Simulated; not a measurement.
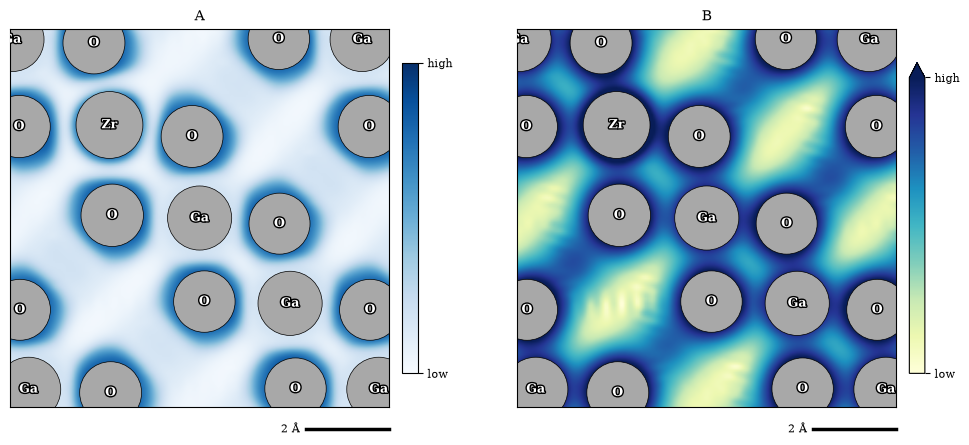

ZrGa₁₅O₂₄ (cell with a defect): 2 fields on the (110) plane of the calculation cell, with unlabelled colour scales. Grey discs cover the atomic cores.

The program warned that a starting moment wasn't kept; spin-polarised, but the moments vanished.

Theory: DFT PBEsol, scalar-relativistic, plane waves, PAW.

**Match the panels to the quantities (electron localisation function and valence pseudo-density).**

Panel A: electron localisation function. Panel B: valence pseudo-density. From the grid: Zr–O (2.01 Å): ρ is about 0.85 e/Å³ halfway; the ELF peaks at about 0.85 in the valence shell of O, 0.6 Å from its nucleus, and drops to about 0.25 between the two atoms (no shared electron pair shows on this line). Ga–O (1.93 Å): the density is about 0.69 e/Å³ at the midpoint; the ELF peaks at about 0.80 in the valence shell of O, 0.6 Å from its nucleus, and is about 0.35 at the midpoint.

Cost: a run of the PBEsol relaxation behind this (40 atoms in its input) needed 2 min (wall time) on 8 threads of Arm Neoverse V2, with a peak memory of 3.6 GiB. The host was shared with other jobs. The program was a development build.
